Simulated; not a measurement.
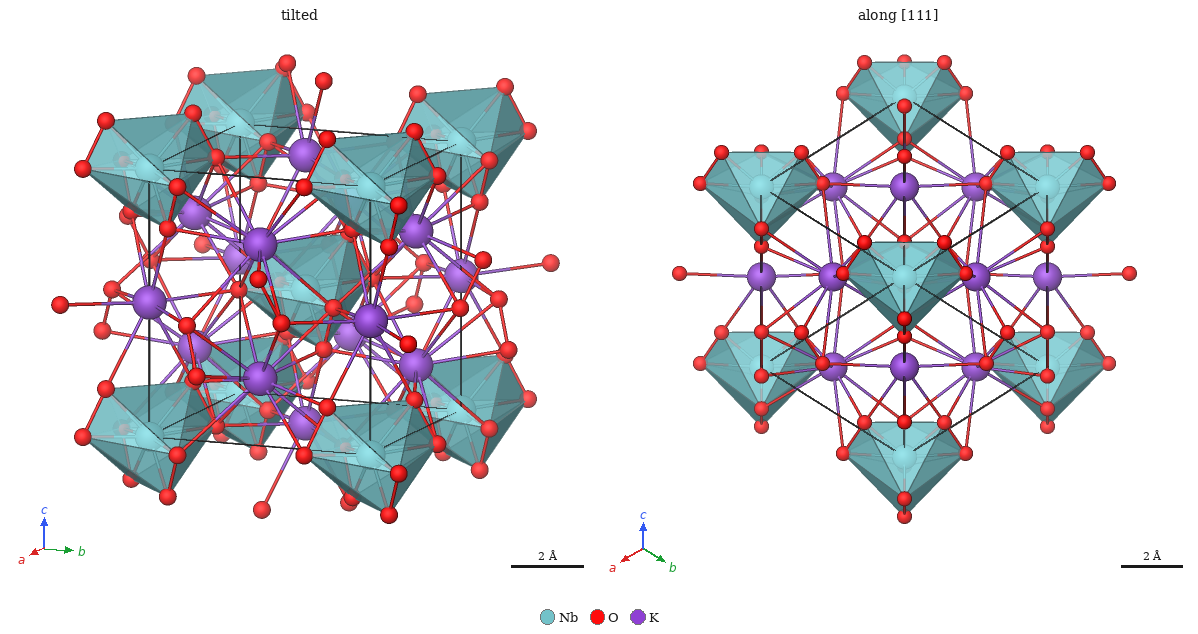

We look at a polyhedral model of the crystal slightly off an axis and along [111]. The lines enclose the conventional unit cell; boundary atoms appear with their images. Some neighbours outside the box are added. Cell: a = 6.725 Å, b = 6.725 Å, c = 7.703 Å, α = 90.00°, β = 90.00°, γ = 90.00°.

The material is K$_{3}$NbO$_{8}$. Symmetry: I-42m (No. 121), body-centred tetragonal lattice. Counting shared atoms by their share gives 6 K, 2 Nb, 16 O, or 24 atoms. The numbers of neighbours within bonding distance are K 8 to 12 (mean 10.7), Nb 8 and O 5 to 7 (mean 6.0).

Where the cell comes from: a structure as deposited in the Crystallography Open Database, scaled to 97.4 % of the listed volume. No relaxation was applied. A calculation with the program used it as input.

At this level of theory the cell isn't at rest (compressed, at 6 GPa), so its distances can differ from those at equilibrium, the more so the softer the solid.

Timing: the run behind this (12 atoms in its input) needed 2.1 min of wall time on one thread (processor not recorded). The program was a development build.
